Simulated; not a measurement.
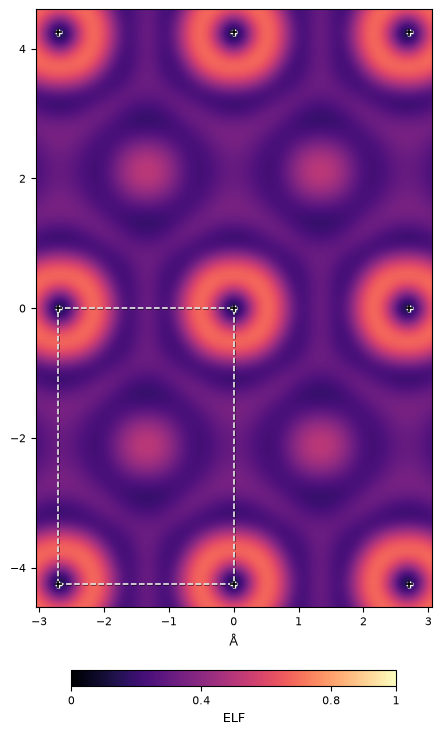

The electron localisation function on a plane through atoms (crosses mark nuclei in the plane).

Computed with DFT, r2SCAN, PAW with the program's default frozen-core files, scalar-relativistic; relaxation of cell and atoms.

Candidates:
A. Ta, a = 3.31 Å, b = 3.31 Å, c = 3.31 Å, α = 90.00°, β = 90.00°, γ = 90.00°. Space group Im-3m; computed without spin polarisation.
B. Li$_{2}$Se, a = 4.15 Å, b = 4.15 Å, c = 6.05 Å, α = 90.00°, β = 90.00°, γ = 90.00°. Space group I4/mmm; changed on purpose from its base cell (in-plane strain -0.02, out-of-plane length and atoms relaxed by PAW).
C. Ru, a = 2.70 Å, b = 2.70 Å, c = 4.26 Å, α = 90.00°, β = 90.00°, γ = 120.00°. Space group P6₃/mmc; computed without spin polarisation.

Q: Which system is this?

A: Candidate C: Ru on the (010) plane of the conventional cell, which holds Ru. Ru–Ru (2.70 Å): the ELF is about 0.30 at the midpoint.

Run times: 3 timed runs behind this (r2SCAN relaxation) needed 7.1 to 29 s of wall time each, on one thread of Intel Xeon 6975P-C (Granite Rapids). The hosts were shared, and the program was a development build.
